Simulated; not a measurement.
## YTe3 (space group Cmcm, No. 63): the states at the Fermi level

```
CELL_PARAMETERS angstrom
2.16862 -13.18148 0.00000
2.16862 13.18148 0.00000
0.00000 0.00000 4.33837
ATOMIC_POSITIONS crystal
Y 0.17162 0.82838 0.25000
Y 0.82838 0.17162 0.75000
Te 0.92438 0.07562 0.25000
Te 0.07562 0.92438 0.75000
Te 0.57562 0.42438 0.25000
Te 0.42438 0.57562 0.75000
Te 0.29318 0.70682 0.25000
Te 0.70682 0.29318 0.75000
```

Level of theory: DFT PBE, scalar-relativistic, plane waves, PAW; levels and slopes on a dense k mesh at the converged density. No spin polarisation. k mesh for the levels: 16×16×16. Cell and positions as given, without relaxation. The cell comes from a database of computed structures, not from a measurement.

Part 1: The sheets

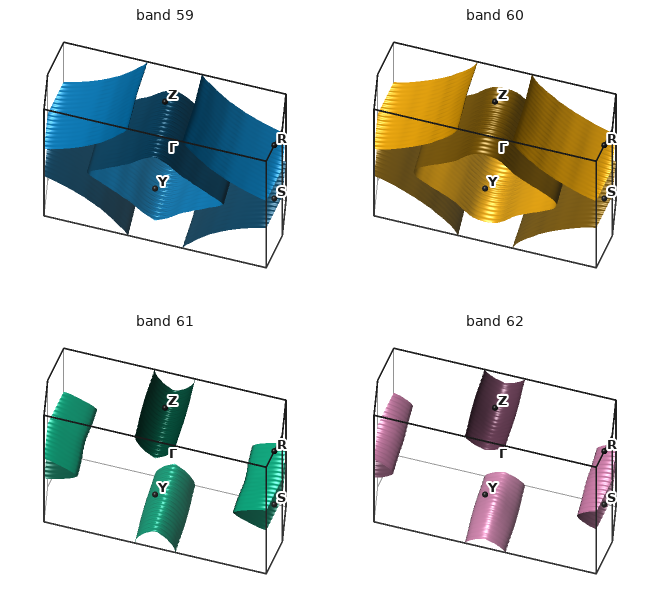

Fermi surface of this crystal. Each panel holds one band. The brighter face of a sheet looks towards empty states.

**What does each sheet look like, and where are the electron and hole pockets?**

Four bands cross the Fermi level; this is a quasi-two-dimensional metal.

Band 59: two open hole tubes parallel to Γ–Y.
Band 60: two open hole tubes parallel to Γ–Y.
Band 61: two open electron tubes parallel to Γ–Y.
Band 62: two open electron tubes parallel to Γ–Y.

Part 2: Cuts and bands

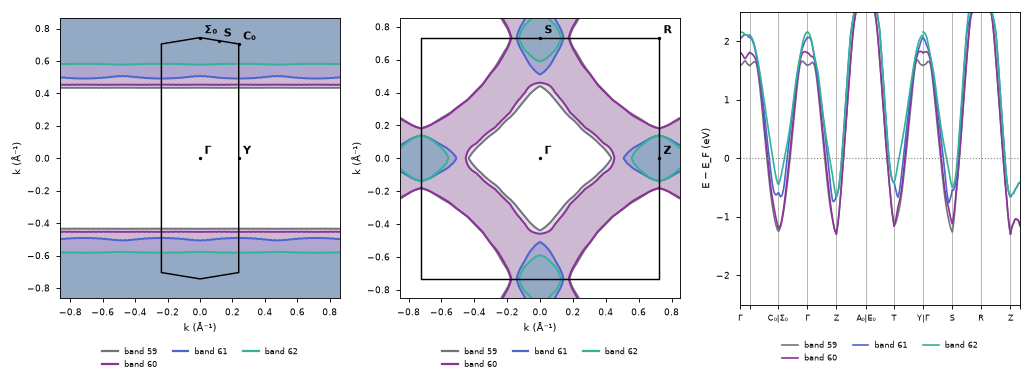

This crystal: cuts through the Fermi surface in the plane through Γ, Y and S and the plane through Γ, Z and S, filled states shaded, and the bands that cross the Fermi level.

**Give each band's level at the labelled points, in eV from the Fermi level.**

```json
{"band": "band 59", "Γ": "+1.59", "Y": "+1.59", "T": "−1.15", "Z": "−1.29", "S": "−1.25", "R": "above"}
{"band": "band 60", "Γ": "+1.80", "Y": "+1.81", "T": "−1.15", "Z": "−1.29", "S": "−1.11", "R": "above"}
{"band": "band 61", "Γ": "+2.06", "Y": "+2.07", "T": "−0.41", "Z": "−0.66", "S": "−0.55", "R": "above"}
{"band": "band 62", "Γ": "+2.16", "Y": "+2.10", "T": "−0.41", "Z": "−0.66", "S": "−0.49", "R": "above"}
```

Negative values are filled states; "above" and "below" lie outside the plotted window.

Part 3: Weight on the atoms

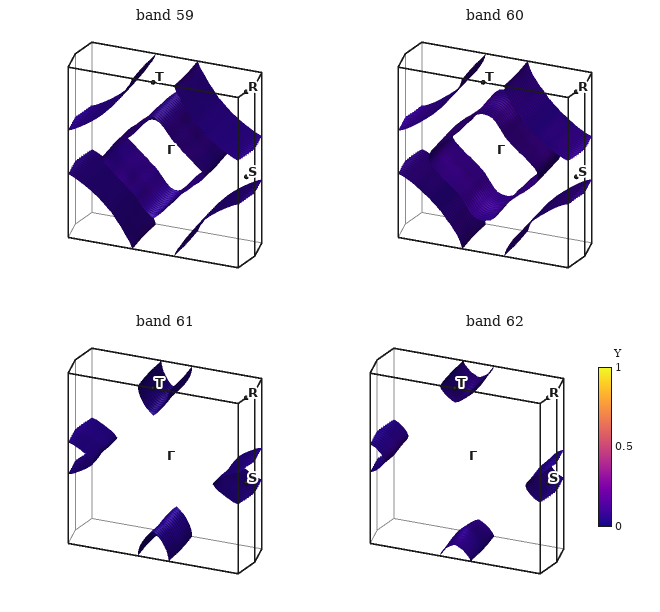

Fermi surface of this crystal, coloured by the weight of the states on Y (Voronoi cells).

**On which elements do the states at the Fermi level lie?**

Band 59: Te (93 %); Y holds 7 %. Band 60: Te (91 %) and Y (9 %). Band 61: Te (95 %); Y holds 5 %. Band 62: Te (94 %); Y holds 6 %.

Part 4: Speeds

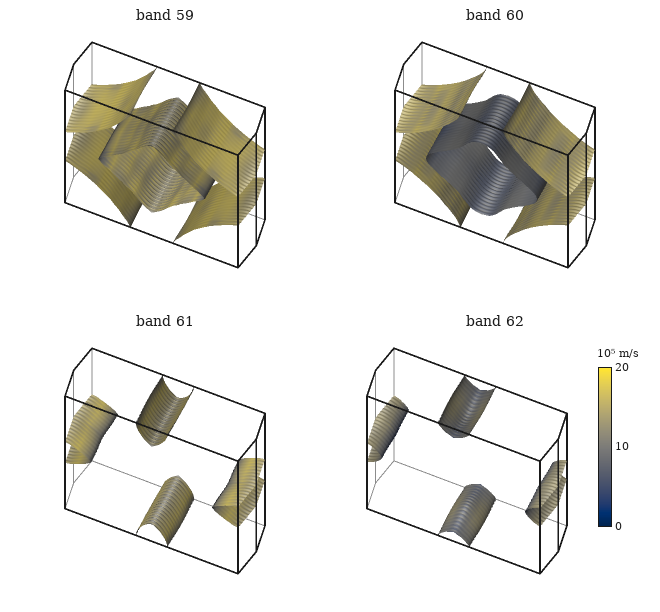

Fermi surface of this crystal, coloured by the Fermi speed.

**How fast are the electrons on each sheet?**

Band 59: 12 to 16 × 10⁵ m/s over most of the sheet, 14 × 10⁵ m/s on average over states. Band 60: 7.0 to 16 × 10⁵ m/s over most of the sheet, 11 × 10⁵ m/s on average over states. Band 61: 9.3 to 16 × 10⁵ m/s over most of the sheet, 13 × 10⁵ m/s on average over states. Band 62: 5.6 to 13 × 10⁵ m/s over most of the sheet, 10 × 10⁵ m/s on average over states.

**Which of these bands adds most to the density of states at the Fermi level?**

Band 60, with 0.74 of 1.7 states/eV per cell.

Spin-orbit coupling is left out; with Y and Te it can split, shift or remove sheets. Necks and pockets thinner than about two mesh steps aren't resolved, so separate pockets may in truth be joined.

The run (self-consistency and the dense mesh) took 14 min on 2 threads of Arm Neoverse N1 (shared host), peak memory 4.1 GiB.
